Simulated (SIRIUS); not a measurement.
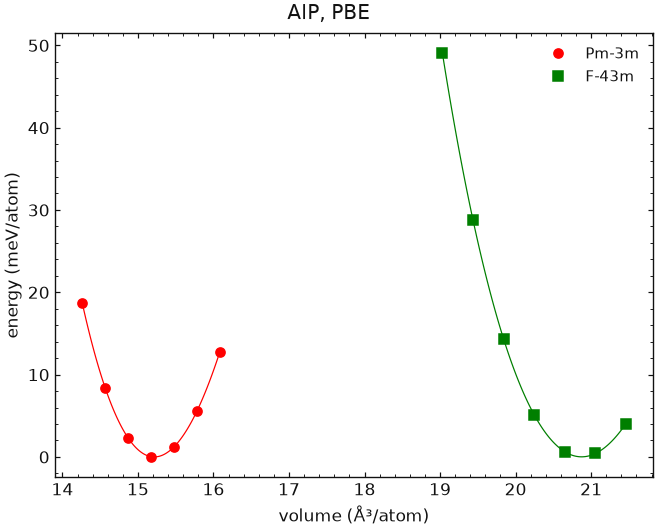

Method: all-electron LAPW DFT, no spin polarisation; energies at scaled volumes of the given cell, shape and fractions fixed, counted from the fit's minimum, third-order Birch-Murnaghan fit (SIRIUS 7.12.0). Level: PBE.

occupations Fermi–Dirac; smearing width 0.05 eV; potentials all electron FP LAPW.

**Figure.** Energy against volume, with one curve for each structure, for AlP. Each energy curve has its own zero, so the curves don't rank the structures.

Settings that differ: Pm-3m: k mesh 9×9×9; F-43m: k mesh 8×8×8.

The fitted equilibrium volumes, smallest first, are Pm-3m 15.216, F-43m 20.874 Å³/atom. The fitted bulk moduli, smallest first, are F-43m 82.2, Pm-3m 90.3 GPa.

Of two timed runs behind this (PBE equation of state; inputs of 2 atoms), the shorter needed 2.8 min of wall time and the longer 4.1 min, on one thread of Arm Neoverse V1 or Arm Neoverse V2. The hosts were shared, so the times are rough.
